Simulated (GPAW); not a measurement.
# TlBr (Pm-3m) in GPAW: equation of state with LDA

Aim: the equation of state of TlBr with LDA.

Program: GPAW 26.7.0. These are calculated values, not measurements. Logs are shortened: lines on timing, memory, paths and dates and some standing lists are left out, and cuts for length are marked. The log counts tension as positive stress, the text compression.

## Step 1: Starting point

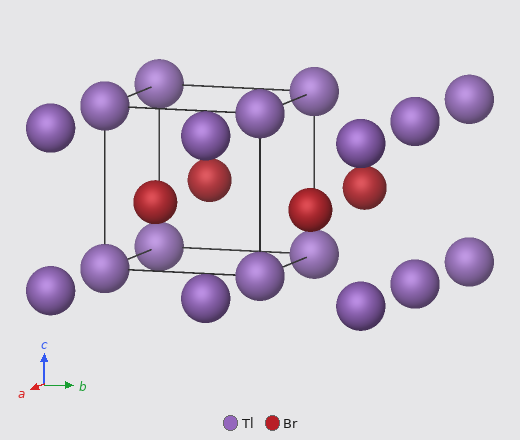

The structure, seen slightly off an axis (thallium purple, bromine red).

## Step 2: Equation of state, LDA

run.py reads:

```python
from ase import Atoms
from ase.eos import EquationOfState
from ase.io import Trajectory
from ase.units import GPa
from gpaw import GPAW, PW

atoms = Atoms(['Tl', 'Br'],
              cell=[[3.98, 0.0, 0.0],
                    [0.0, 3.98, 0.0],
                    [0.0, 0.0, 3.98]],
              scaled_positions=[[0.0, 0.0, 0.0],
                                [0.5, 0.5, 0.5]],
              pbc=True)

traj = Trajectory('eos.traj', 'w')
volumes, energies = [], []
for x in [0.94, 0.96, 0.98, 1.0, 1.02, 1.04, 1.06]:
    a = atoms.copy()
    a.set_cell(atoms.cell * x**(1 / 3), scale_atoms=True)
    calc = GPAW(mode=PW(600),
                xc='LDA',
                kpts={'size': (7, 7, 7), 'gamma': True},
                occupations={'name': 'fermi-dirac', 'width': 0.05},
                nbands=19,
                convergence={'density': 1e-05, 'energy': 1e-05},
                maxiter=150,
                txt=f'eos-{x:.2f}.txt')
    a.calc = calc
    energies.append(a.get_potential_energy(force_consistent=True))
    volumes.append(a.get_volume())
    p = -a.get_stress()[:3].mean() / GPa
    calc.write(f'eos-{x:.2f}.gpw')
    traj.write(a)
    print(f'{x:.2f} {volumes[-1]:10.4f} A^3 {energies[-1]:14.6f} eV {p:9.3f} GPa', flush=True)

v0, e0, B = EquationOfState(volumes, energies, eos='birchmurnaghan').fit()
print(f'V0 = {v0:.4f} A^3, E0 = {e0:.6f} eV, B0 = {B / GPa:.2f} GPa')
```

Potentials or basis: the program's PAW data sets (release 1.2.1) made for this functional, pw.

On the command line:

```
> OMP_NUM_THREADS=1 python run.py
```

Output:

```text
__  _  _
 | _ |_)|_||  |
 |__||  | ||/\| - 26.7.0

Input parameters:
  mode=PW(ecut=600.0),
  convergence={'density': 1e-05, 'energy': 1e-05},
  kpts=MonkhorstPack(size=(7, 7, 7), gamma=True),
  maxiter=150,
  nbands=19,
  occupations=Occupations(name='fermi-dirac', width=0.05),
  xc=XC(name='LDA')

Diagonalizing LCAO Hamiltonian
Converting LCAO to pw mode
   .---------.
  /|         |
 * |         |
 | |   Br    |
 | |         |
 | .---------.
 |/         /
 Tl--------*

Atoms  # Å, Bohr magnetons
|   | symbol |        x |        y |        z |    initial magnetic moments |
|---|--------|----------|----------|----------|-----------------------------|
| 0 |     Tl | 0.000000 | 0.000000 | 0.000000 | ( 0.0000,  0.0000,  0.0000) |
| 1 |     Br | 1.949376 | 1.949376 | 1.949376 | ( 0.0000,  0.0000,  0.0000) |

Unit cell  # Å
| periodic |        x |        y |        z |  lengths |    angles |
|----------|----------|----------|----------|----------|-----------|
|      yes | 3.898753 | 0.000000 | 0.000000 | 3.898753 | 90.000000 |
|      yes | 0.000000 | 3.898753 | 0.000000 | 3.898753 | 90.000000 |
|      yes | 0.000000 | 0.000000 | 3.898753 | 3.898753 | 90.000000 |

Number of symmetries: 48
Symmetry operations  # r_c * U_cc + t_c -> r_c
|    | kind |            matrix            |
|----|------|------------------------------|
|  0 |  E   |  1, 0, 0,  0, 1, 0,  0, 0, 1 |
|  1 |  σ   |  1, 0, 0,  0, 1, 0,  0, 0,-1 |
|  2 |  σ   |  1, 0, 0,  0, 0, 1,  0, 1, 0 |
|  3 |  C4  |  1, 0, 0,  0, 0, 1,  0,-1, 0 |
|  4 |  C4  |  1, 0, 0,  0, 0,-1,  0, 1, 0 |
|  5 |  σ   |  1, 0, 0,  0, 0,-1,  0,-1, 0 |
|  6 |  σ   |  1, 0, 0,  0,-1, 0,  0, 0, 1 |
|  7 |  C2  |  1, 0, 0,  0,-1, 0,  0, 0,-1 |
|  8 |  σ   |  0, 1, 0,  1, 0, 0,  0, 0, 1 |
|  9 |  C2  |  0, 1, 0,  1, 0, 0,  0, 0,-1 |
| 10 |  C3  |  0, 1, 0,  0, 0, 1,  1, 0, 0 |
| 11 |  S6  |  0, 1, 0,  0, 0, 1, -1, 0, 0 |
| 12 |  S6  |  0, 1, 0,  0, 0,-1,  1, 0, 0 |
| 13 |  C3  |  0, 1, 0,  0, 0,-1, -1, 0, 0 |
| 14 |  C4  |  0, 1, 0, -1, 0, 0,  0, 0, 1 |
| 15 |  S4  |  0, 1, 0, -1, 0, 0,  0, 0,-1 |
| 16 |  C3  |  0, 0, 1,  1, 0, 0,  0, 1, 0 |
| 17 |  S6  |  0, 0, 1,  1, 0, 0,  0,-1, 0 |
| 18 |  σ   |  0, 0, 1,  0, 1, 0,  1, 0, 0 |
| 19 |  C4  |  0, 0, 1,  0, 1, 0, -1, 0, 0 |
| 20 |  C2  |  0, 0, 1,  0,-1, 0,  1, 0, 0 |
| 21 |  S4  |  0, 0, 1,  0,-1, 0, -1, 0, 0 |
| 22 |  S6  |  0, 0, 1, -1, 0, 0,  0, 1, 0 |
| 23 |  C3  |  0, 0, 1, -1, 0, 0,  0,-1, 0 |
| 24 |  S6  |  0, 0,-1,  1, 0, 0,  0, 1, 0 |
| 25 |  C3  |  0, 0,-1,  1, 0, 0,  0,-1, 0 |
| 26 |  C4  |  0, 0,-1,  0, 1, 0,  1, 0, 0 |
| 27 |  σ   |  0, 0,-1,  0, 1, 0, -1, 0, 0 |
| 28 |  S4  |  0, 0,-1,  0,-1, 0,  1, 0, 0 |
| 29 |  C2  |  0, 0,-1,  0,-1, 0, -1, 0, 0 |
| 30 |  C3  |  0, 0,-1, -1, 0, 0,  0, 1, 0 |
| 31 |  S6  |  0, 0,-1, -1, 0, 0,  0,-1, 0 |
| 32 |  C4  |  0,-1, 0,  1, 0, 0,  0, 0, 1 |
| 33 |  S4  |  0,-1, 0,  1, 0, 0,  0, 0,-1 |
| 34 |  S6  |  0,-1, 0,  0, 0, 1,  1, 0, 0 |
| 35 |  C3  |  0,-1, 0,  0, 0, 1, -1, 0, 0 |
| 36 |  C3  |  0,-1, 0,  0, 0,-1,  1, 0, 0 |
| 37 |  S6  |  0,-1, 0,  0, 0,-1, -1, 0, 0 |
| 38 |  σ   |  0,-1, 0, -1, 0, 0,  0, 0, 1 |
| 39 |  C2  |  0,-1, 0, -1, 0, 0,  0, 0,-1 |
| 40 |  σ   | -1, 0, 0,  0, 1, 0,  0, 0, 1 |
| 41 |  C2  | -1, 0, 0,  0, 1, 0,  0, 0,-1 |
| 42 |  C2  | -1, 0, 0,  0, 0, 1,  0, 1, 0 |
| 43 |  S4  | -1, 0, 0,  0, 0, 1,  0,-1, 0 |
| 44 |  S4  | -1, 0, 0,  0, 0,-1,  0, 1, 0 |
| 45 |  C2  | -1, 0, 0,  0, 0,-1,  0,-1, 0 |
| 46 |  C2  | -1, 0, 0,  0,-1, 0,  0, 0, 1 |
| 47 |  i   | -1, 0, 0,  0,-1, 0,  0, 0,-1 |

BZ-sampling:
  Number of BZ points: 343
  Number of IBZ points: 20

  Monkhorst-Pack size: [7, 7, 7]
  Monkhorst-Pack shift: [0, 0, 0]

K-points  # in reciprocal-cell coordinates
|     |                                coordinates |     weight |
|-----|--------------------------------------------|------------|
|   0 | (  0.00000000,   0.00000000,   0.00000000) | 0.00291545 |
|   1 | (  0.14285714,   0.00000000,   0.00000000) | 0.01749271 |
|   2 | (  0.14285714,   0.14285714,   0.00000000) | 0.03498542 |
|   3 | (  0.14285714,   0.14285714,   0.14285714) | 0.02332362 |
|   4 | (  0.28571429,   0.00000000,   0.00000000) | 0.01749271 |
|   5 | (  0.28571429,   0.14285714,   0.00000000) | 0.06997085 |
|   6 | (  0.28571429,   0.14285714,   0.14285714) | 0.06997085 |
|   7 | (  0.28571429,   0.28571429,   0.00000000) | 0.03498542 |
|   8 | (  0.28571429,   0.28571429,   0.14285714) | 0.06997085 |
|   9 | (  0.28571429,   0.28571429,   0.28571429) | 0.02332362 |
| ... |                                            |            |
|  19 | (  0.42857143,   0.42857143,   0.42857143) | 0.02332362 |

Plane wave coefficients: 1991
Cutoff: 600.0 eV

Spin-components: 1 (collinear spins)
Bands:           19
Projectors:      11
Spin-degeneracy: 2
Datatype:        complex128

Parallelization:
  kpt:    1
  domain: 1
  band:   1

Density:
  Valence electrons: 20.0
  Components: 1
  Grid points: [24 24 24]
  Charge: 0.0  # |e|

Potential:
  Grid points: [24 24 24]

species:
  Tl:
    name:    Thallium
    Z:       81.0
    valence: 13
    core:    68
    charge:  0.0  # [|e|]
    compensation charges:
      type: gauss
      rc: 0.38  # [Å]
      lmax: 2
    cutoffs:
      filter: 2.11  # [Å]
      core: 2.55  # [Å]
    projectors
    | kind |    occ | energy [eV] | rcut [Å] |
    |------|--------|-------------|----------|
    |   6s |  2.000 |      -9.777 |    1.212 |
    |   6p |  1.000 |      -2.584 |    1.270 |
    |   5d | 10.000 |     -15.654 |    1.191 |
    |    s |        |      17.435 |    1.212 |
    |    p |        |      24.627 |    1.270 |
    |    d |        |      11.557 |    1.191 |

    Using partial waves for Tl as LCAO basis

  Br:
    name:    Bromine
    Z:       35.0
    valence: 7
    core:    28
    charge:  0.0  # [|e|]
    compensation charges:
      type: gauss
      rc: 0.35  # [Å]
      lmax: 2
    cutoffs:
      filter: 1.98  # [Å]
      core: 2.38  # [Å]
    projectors
    | kind |    occ | energy [eV] | rcut [Å] |
    |------|--------|-------------|----------|
    |   4s |  2.000 |     -20.306 |    1.111 |
    |   4p |  5.000 |      -8.003 |    1.111 |
    |    s |        |       6.906 |    1.111 |
    |    p |        |      19.208 |    1.111 |
    |    d |        |       0.000 |    1.111 |

    Using partial waves for Br as LCAO basis

Reference energy: -620560.381906  # eV

eigensolver:
  PPCG
  Converge bands: occupied
  niter=2

density mixing:
  MSR1-Mixer
  Pratt-step length: 0.05
  Maximum mixing coefficient: 0.75
  Old densities: 10
  SVD Regularization: 0.005
  Good broyden scale: 1.0
  Trust region scale: 1.0
  Backstep threshold: 4.0
  History deletion threshold: 6.0
  Fourier metric: weight=20.0, sigma=0.015

occupation numbers:
  Fermi-Dirac:
    width: 0.0500  # eV

poisson solver:
  ecut: 4800.0  # eV

xc functional:
  name: None

convergence criteria:
[... 6 lines left out ...]
|iter     | |      energy | eigst |  dens |
|---------|-|-------------|-------|-------|
|iter:   1| |   -7.004345 | -0.80 |       |
|iter:   2| |   -6.965557 | -2.86 | -1.42 |
|iter:   3| |   -6.818039 | -2.39 | -1.46 |
|iter:   4| |   -6.816324 | -4.48 | -2.03 |
|iter:   5| |   -6.816133 | -5.12 | -2.48 |
|iter:   6| |   -6.816139c| -6.31 | -3.39 |
|iter:   7| |   -6.816140c| -7.07 | -3.88 |
|iter:   8| |   -6.816140c| -7.76c| -4.87 |
|iter:   9| |   -6.816140c| -8.33c| -5.54c|

Converged in 9 steps
Energy contributions relative to reference atoms: (reference = -620560.381906)

Energy contributions:
  Kinetic:           9.565076
  Coulomb:         -10.055602
  Zero:              0.035477
  External:          0.000000
  Xc:               -6.361092
  Entropy:          -0.000000
  Spinorbit:         0.000000
  ----------------------------
  Free energy:      -6.816140
  Extrapolated:     -6.816140

dipole moment: (-16.213033, -16.213033, -16.213033)  # |e|*Ang

Fermi level: 4.350
Eigenvalues  # (at kpt = [0.000, 0.000, 0.000])
| band index |      eig [eV] | occ [0-2] |
|------------|---------------|-----------|
|          0 |       -10.609 |     2.000 |
|        ... |               |           |
|          2 |        -6.633 |     2.000 |
|          3 |        -6.421 |     2.000 |
|          4 |        -6.421 |     2.000 |
|          5 |        -6.421 |     2.000 |
|          6 |        -1.372 |     2.000 |
|          7 |         1.961 |     2.000 |
[... 9 lines left out ...]
|         17 |        17.083 |     0.000 |
|         18 |        17.083 |     0.000 |

Gap: 2.024 eV
Transition (v -> c):
  (s=0, k=10, n=9, [0.43, 0.00, 0.00]) -> (s=0, k=10, n=10, [0.43, 0.00, 0.00])
No difference between direct/indirect transitions

Stress tensor  # eV/Ang^3
|        x |        y |        z |
|----------|----------|----------|
| 0.009097 | 0.000000 | 0.000000 |
| 0.000000 | 0.009097 | 0.000000 |
| 0.000000 | 0.000000 | 0.009097 |

# Writing to eos-0.94.gpw (mode='')
```

It took 72 s on 1 thread of Arm Neoverse V2, shared host; peak memory 0.23 GiB.

What came out:

- Equilibrium volume: 28.23 Å³/atom (rough: see the caveat)
- Bulk modulus: 34 GPa (rough)

Energy against volume, from the lowest point:
```tsv
volume (Å³/atom)	energy (meV/atom)
29.631	0.00
30.262	6.74
30.892	15.37
31.522	25.66
32.153	37.38
32.783	50.34
33.414	64.36
```

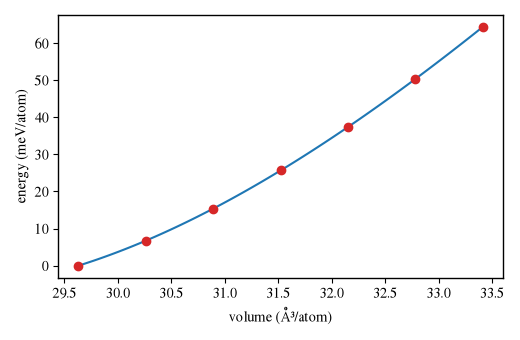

Energy against volume with the fitted curve.

Caveat: the minimum lies outside the volumes run.
